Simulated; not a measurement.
System: YOF, space group R-3m (No. 166).

Input of the run:
```
crystal:
  lattice:
    - [1.9097791528, 1.102611508, 6.3697853522]
    - [-1.9097791528, 1.102611508, 6.3697853522]
    - [0.0, -2.205223016, 6.3697853522]
  atoms:
    - { symbol: "Y", position: [0.2408191107, 0.2408191107, 0.2408191107] }
    - { symbol: "Y", position: [0.7591808893, 0.7591808893, 0.7591808893] }
    - { symbol: O, position: [0.121809048, 0.121809048, 0.121809048] }
    - { symbol: O, position: [0.878190952, 0.878190952, 0.878190952] }
    - { symbol: F, position: [0.3700805382, 0.3700805382, 0.3700805382] }
    - { symbol: F, position: [0.6299194618, 0.6299194618, 0.6299194618] }
basis:
  ecutwfc: 420
kpoints:
  mp_grid: { grid: [6, 6, 6] }
hamiltonian:
  xc: pbe
scf:
  occupations: { method: fixed }
output:
  eigenvalues: true
phonons:
  method: dfpt
  dielectric: true
  rigid_motions: translations
  eigenvectors: true
```

Run as:
```bash
dft run input.yaml --threads 2 --pin off --max-ram 7168MiB --backend cpu --events-out ev --progress --plain --runs-dir out
```

How it was computed, with an electronic-structure code: infrared-active and silent optical phonons at the zone centre of an insulator with atoms at rest in the given cell, intensity summed over the level, zero macroscopic field, imaginary frequencies are negative; PAW. Level: PBE, no spin polarisation.

- wave cutoff: 420 eV
- k mesh: 6×6×6
- occupations: fixed
- pressure: 0 GPa

Describe the result: the infrared spectrum of the zone-centre phonons.

The strongest infrared line is at 391.8 cm⁻¹, followed by 212.3 (96 % of it), 216.5 (60 % of it) and 470.4 (19 % of it).

| frequency (cm⁻¹) | degeneracy | infrared ((D/Å)²/amu) |
| --- | --- | --- |
| 130.2 | 2 | 0 |
| 212.3 | 2 | 27.9 |
| 216.5 | 1 | 17.5 |
| 216.8 | 1 | 0 |
| 288.0 | 2 | 0 |
| 342.7 | 1 | 0 |
| 391.8 | 2 | 29.1 |
| 441.9 | 2 | 0 |
| 458.2 | 1 | 0 |
| 470.4 | 1 | 5.42 |

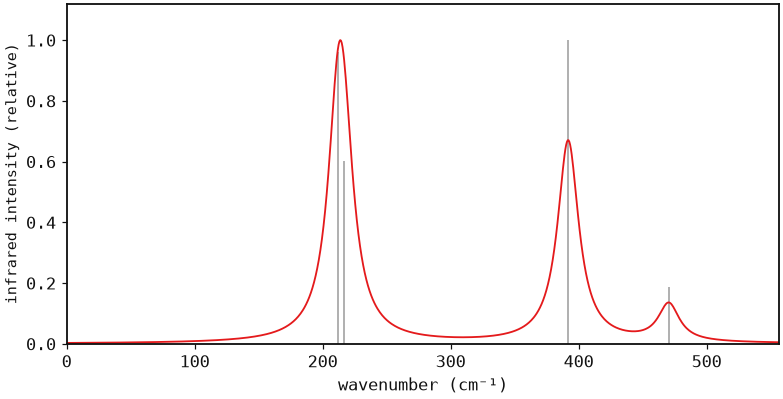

Lines are broadened by Lorentzians of 20 cm⁻¹ full width; the spectrum is scaled to its strongest line. These are zero-field (TO) frequencies; inactive modes don't show.

Time and hardware: the PBE phonon run behind this needed 62 s on 2 threads of AMD EPYC 9R45 (Zen 5), with a peak memory of 1.1 GiB. The host was shared, so the time is rough. The program was a development build.
